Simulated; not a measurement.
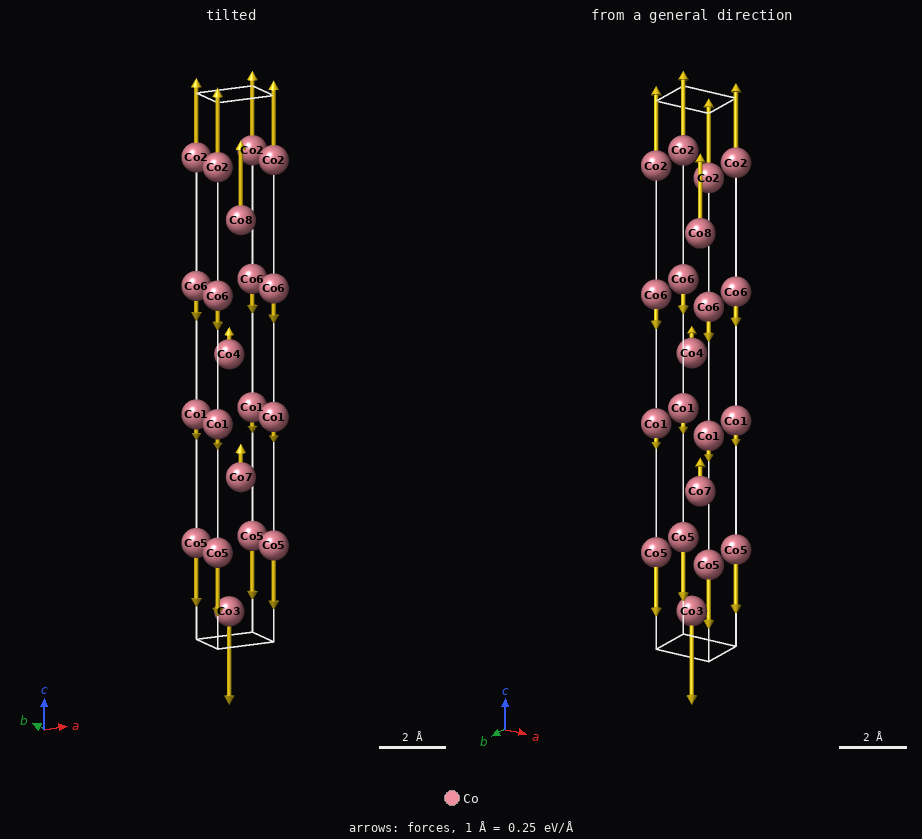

Figure: spheres-only view slightly off an axis and from a general direction. Thin lines show the simulation cell, with boundary atoms drawn in all their periodic places. The arrows are the computed forces on the atoms.

System: Co. Run with an electronic-structure code, DFT PBEsol, scalar-relativistic, plane waves, PAW and these settings: cutoff 420 eV, k-point mesh 22×22×3, Gaussian smearing of 0.15 eV, collinear spins.

> Has this structure been optimised to equilibrium?

No. The atoms still feel forces of up to about 0.62 eV/Å, far above a usual threshold of 0.01 to 0.03 eV/Å.

> Which atom has the biggest force on it?

Co3, about 0.62 eV/Å.

The cell started as a structure listed in the Materials Project. The crystal was then opened or pressed together across a cut. The program was used for an electronic-structure calculation on it.

The PBEsol single point behind this (8 atoms in its input) took 5.7 min of wall time on 2 threads of Arm Neoverse V1, with a peak memory of 1.8 GiB. The host was shared, so the time is rough. The program was a development build.
